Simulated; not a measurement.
Ag: several calculations on one system

## 1. Relaxation

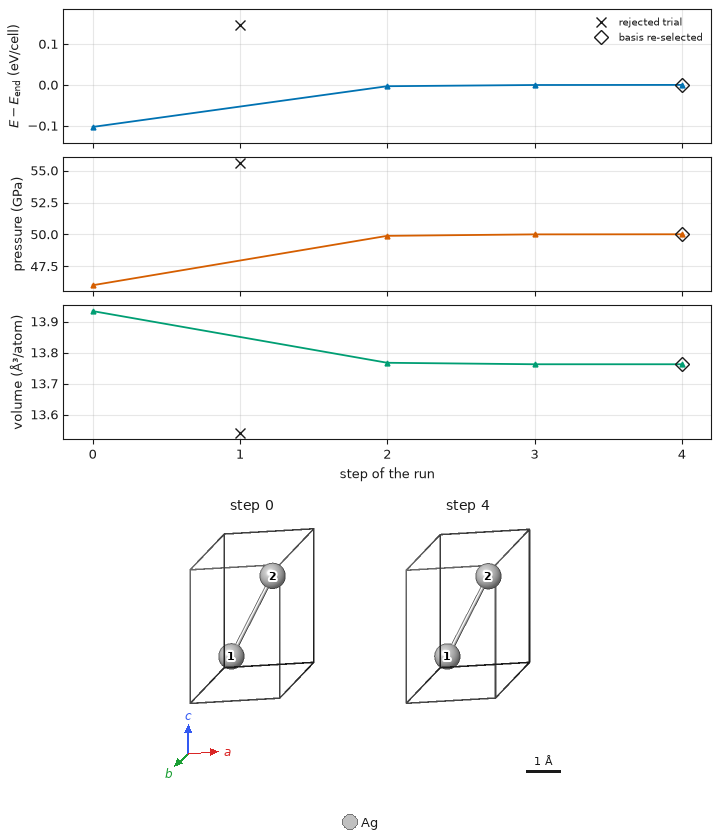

First and last geometry of a relaxation of crystalline Ag (set up in P6_3/mmc), with the history of the run. Style: ball-and-stick. Shown: the cell of the calculation, from a free direction.

Case: relaxed at 50 GPa.

Theory: DFT PBE, scalar-relativistic, plane waves, PAW. Set-up: plane-wave cutoff 420 eV; k-point mesh 18 × 18 × 10; occupations gaussian; smearing width 0.1 eV; target pressure 50 GPa; no spin polarisation; cell and atoms relaxed; force threshold 0.008 eV/Å; at most 50 steps.

Q: What do the curves and the structures tell?

A: It converged. The atoms keep their places relative to the cell (all moves are under 0.005 Å). The volume changes by −1.2 %, with a = b 2.700 → 2.689 Å (−0.4 %), c 4.414 → 4.395 Å (−0.4 %). Near-neighbour distances that change, for instance: Ag1–Ag1 2.700 → 2.689 Å. The space group stays P6_3/mmc (No. 194). The energy rises by 0.103 eV per cell of the calculation in 2 accepted moves (4 points after the start). With the target pressure of 50 GPa, the enthalpy E + pV changes by −4.3 meV per cell of the calculation. All forces vanish by symmetry, so only the cell relaxes. The pressure goes from 46.02 to 50.01 GPa. The line search rejected the trial step at point 1 of the run, counted from 0. The SCF was repeated once at an unchanged geometry on a basis and grid sized afresh for the cell, which shifted the energy by 0.2 meV per cell of the calculation at most. The run took 29 s on 1 thread of Arm Neoverse V2, with other jobs on the host, peak memory 0.39 GiB.

| step | E − E(0), meV/atom | pressure, GPa | volume, Å³/atom | note |
| --- | --- | --- | --- | --- |
| 0 | 0.00 | 46.02 | 13.934 |  |
| 1 | 124.50 | 55.60 | 13.539 | rejected |
| 2 | 49.77 | 49.89 | 13.767 |  |
| 3 | 51.25 | 50.00 | 13.762 |  |
| 4 | 51.37 | 50.01 | 13.762 | same geometry, new basis |

## 2. Relaxation

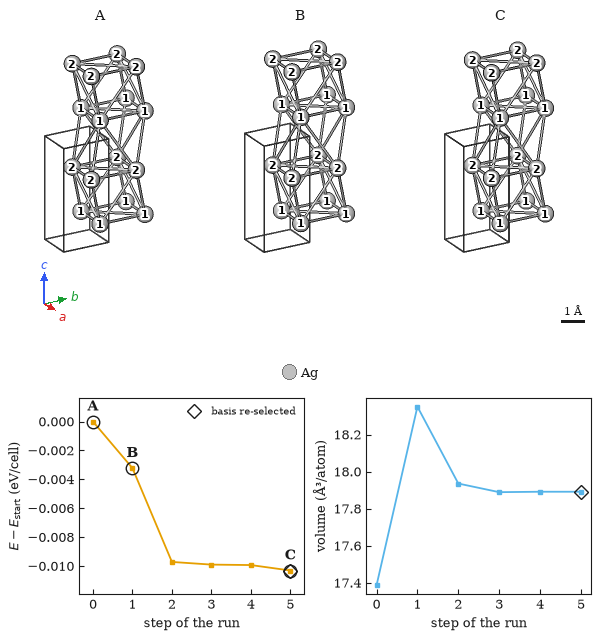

Frames of a relaxation of solid Ag (set up in P6_3/mmc), marked on the history of the run. The picture is a ball-and-stick view of the cell of the calculation, repeated 2 × 2 × 2 with one cell outlined, seen slightly off an axis.

These are results of DFT PBE, scalar-relativistic, plane waves, PAW, not measurements.

The input:
```yaml
crystal:
  lattice:
    - [2.9222991408, 0.0, 0.0]
    - [-1.4611495704, 2.5307852934, 0.0]
    - [0.0, 0.0, 4.70166181]
  atoms:
    - { symbol: Ag, position: [0.33333333, 0.66666667, 0.25] }
    - { symbol: Ag, position: [0.66666667, 0.33333333, 0.75] }
basis:
  ecutwfc: 420
kpoints:
  mp_grid: { grid: [18, 18, 10] }
hamiltonian:
  xc: pbe
scf:
  occupations: { method: gaussian, width: 0.1 }
output:
  forces: true
  stress: true
  eigenvalues: true
relax:
  adjacent_minimum: "off"
  f_tol: 0.005
  max_steps: 80
  cell: { stress_tol: 0.05 }
```

Run as
```bash
dft run input.yaml --threads 1 --pin off --max-ram 2560MiB --backend cpu --events-out ev --progress --plain --runs-dir out
```

Question: Describe the path.

Answer: The atoms keep their places relative to the cell (all moves are under 0.005 Å). The volume changes by +2.9 %, with a = b 2.922 → 2.935 Å (+0.4 %), c 4.702 → 4.798 Å (+2.0 %). Near-neighbour distances that change, for instance: Ag1–Ag2 2.894 → 2.937 Å, Ag1–Ag1 2.922 → 2.935 Å. The space group stays P6_3/mmc (No. 194). After 4 accepted moves (5 points after the start) the energy has fallen by 10.3 meV per cell of the calculation. All forces vanish by symmetry, so only the cell relaxes. The pressure goes from 2.85 to −0.01 GPa. The SCF was repeated once at an unchanged geometry on a basis and grid sized afresh for the cell, which shifted the energy by 0.4 meV per cell of the calculation at most. Energy changes below include the shifts from bases selected anew. From step 0 to 1: volume +5.5 %, energy −3.2 meV per cell of the calculation. From step 1 to 5: volume −2.5 %, energy −7.1 meV per cell of the calculation.

| step | E − E(0), meV/atom | pressure, GPa | volume, Å³/atom | note |
| --- | --- | --- | --- | --- |
| 0 | 0.00 | 2.85 | 17.386 |  |
| 1 | -1.61 | -2.11 | 18.351 |  |
| 2 | -4.86 | -0.22 | 17.936 |  |
| 3 | -4.95 | 0.01 | 17.889 |  |
| 4 | -4.96 | 0.00 | 17.892 |  |
| 5 | -5.15 | -0.01 | 17.892 | same geometry, new basis |

## 3. Series

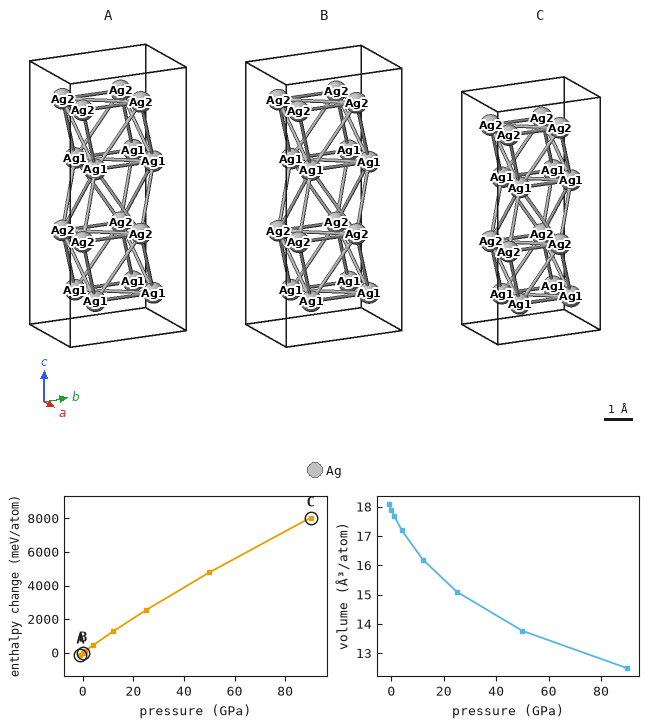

Members of a series of calculations on crystalline Ag (set up in P6_3/mmc), marked on the first curve. The picture is a ball-and-stick view of the cell of the calculation, repeated to show the pattern, seen slightly off an axis.

Computed with DFT PBE, scalar-relativistic, plane waves, PAW. (plane-wave cutoff 420 eV; k-point mesh 18 × 18 × 10; occupations gaussian; smearing width 0.1 eV; no spin polarisation)

Describe the series.

Answer. The structure is relaxed at several pressures. A (pressure −1.0 GPa): enthalpy change −112 meV/atom, volume 18.10 Å³ per atom. B (pressure 0.0 GPa): enthalpy change 0.0 meV/atom, volume 17.89 Å³ per atom. C (pressure 90.0 GPa): enthalpy change 8041 meV/atom, volume 12.48 Å³ per atom. The rest compares A with C. The drawn cell changes as follows: a = b 5.891 → 5.205 Å (−11.6 %), c 9.634 → 8.512 Å (−11.6 %); the volume changes by −31.0 %. Near-neighbour distances before and after: Ag–Ag 2.947 → 2.603 Å.
